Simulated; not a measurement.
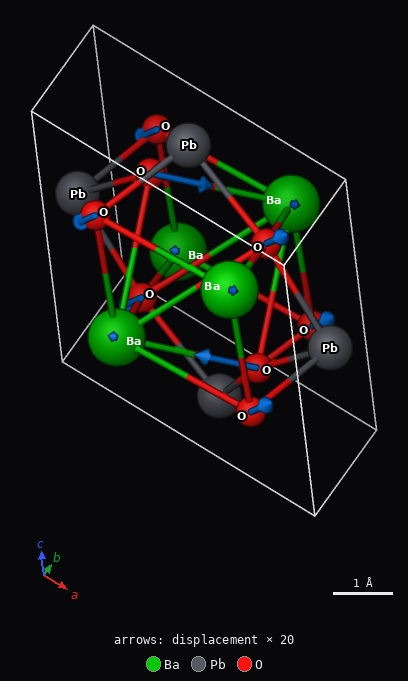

A relaxation of a crystal of BaPbO$_{3}$ (set up in Imma). The starting structure is drawn; blue arrows show the displacements (the part carried along by the change of the cell is left out), magnified 20 times.

A ball-and-stick model of the cell of the calculation, seen slightly off an axis.

Theory: DFT r2SCAN, scalar-relativistic, plane waves, PAW. (plane-wave cutoff 500 eV; k-point mesh 8 × 8 × 8; occupations gaussian; smearing width 0.01 eV; no spin polarisation; cell and atoms relaxed; force threshold 0.005 eV/Å; at most 80 steps)

**Which element moves most?**

Oxygen: up to 0.063 Å, against 0.009 Å for barium.

**Describe the change and its energy.**

The energy falls by 44.2 meV per cell of the calculation in 4 accepted moves (5 points after the start). The largest force component goes from 0.15 to 0.0018 eV/Å. Pressure: 2.87 GPa at the start and 0.00 GPa at the end. At 1 point the geometry stayed and the basis and grid were re-selected for the new cell (energy shift of 0.9 meV per cell of the calculation at most each time). The largest moves relative to the cell, 0.063 Å, are those of O atoms. Largest moves by element: O 0.063 Å, Ba 0.009 Å. Pb stays in place. The drawn cell changes as follows: a = b = c 6.014 → 6.059 Å (+0.7 %), γ 119.5° → 119.3°; the volume changes by +2.3 %. Near-neighbour distances that change, for instance: Ba–O 3.343 → 3.427 Å, Ba–O 3.209 → 3.268 Å, Ba–O 3.024 → 3.053 Å, Ba–O 2.720 → 2.691 Å. Bond angles that change, for instance: Pb–O–Pb 162.2° → 158.9°, Ba–O–Ba 166.6° → 163.9°, Pb–O–Pb 165.8° → 163.7°. The space group stays Imma (No. 74). The run took 4.7 min on 2 threads of Arm Neoverse V2, with other jobs on the host, peak memory 1.4 GiB.
